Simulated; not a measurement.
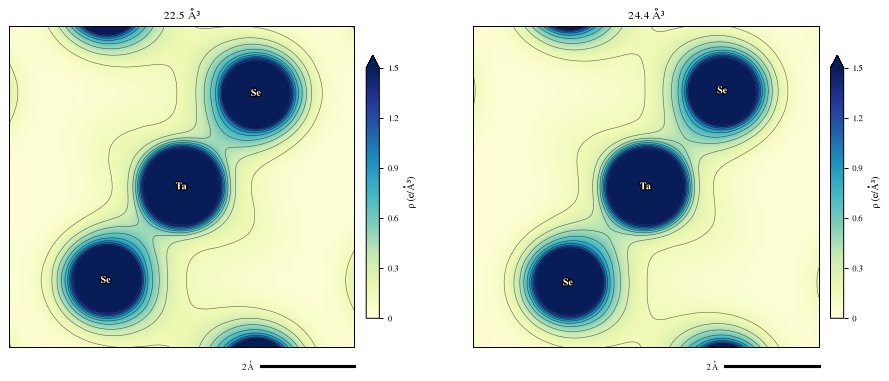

TaSe2. The valence electron density of cells scaled evenly to different volumes (given per atom above each panel), on the (110) plane of each (indices in the axes of the cell below), at one length scale and on one colour scale.

A structure from a database of computed crystals, not necessarily the ambient phase.

Theory: Kohn-Sham DFT of a periodic cell, PBE with D4, built-in PAW.

The density is the valence pseudo-density of a PAW calculation; it isn't the true density close to the nuclei.

The largest cell:

```
Ta Se
1.0
     3.55604    0.00000    0.00000
    -1.77802    3.07962    0.00000
     0.00000    0.00000    6.68645
Ta Se
1 2
Direct
  0.00000 0.00000 0.00000
  0.33333 0.66667 0.24661
  0.66667 0.33333 0.75339
```

| volume (Å³/atom) | Ta–Se contact in the plane (Å) | ρ at its midpoint (e/Å³) | pressure (GPa) | 
| --- | --- | --- | --- |
| 22.53 | 2.564 | 0.491 | 3.5 | 
| 23.00 | 2.582 | ? | ? | 
| 24.41 | 2.633 | 0.444 | −4.6 | 

Estimate the missing row, and compare with the calculation.

Over the known rows ln ρ falls by 1.46 per Å of Ta–Se distance (the line through the two), which gives 0.478 e/Å³ at 2.582 Å; the calculation gives 0.479 e/Å³. For the pressure, a straight line in volume between the neighbouring rows gives 1.5 GPa; the calculation gives 1.1, lower because pressure rises ever faster on compression.

Run times: 3 timed runs behind this (PBE+D4 single point; inputs of 3 atoms) needed 2.6 to 2.7 s of wall time each, on 2 threads of Arm Neoverse V2. Launch command: `dft run input.yaml --threads 2 --pin off --max-ram 5120MiB --backend cpu --events-out ev --progress --plain --runs-dir out`. The hosts were shared, and the program was a development build.
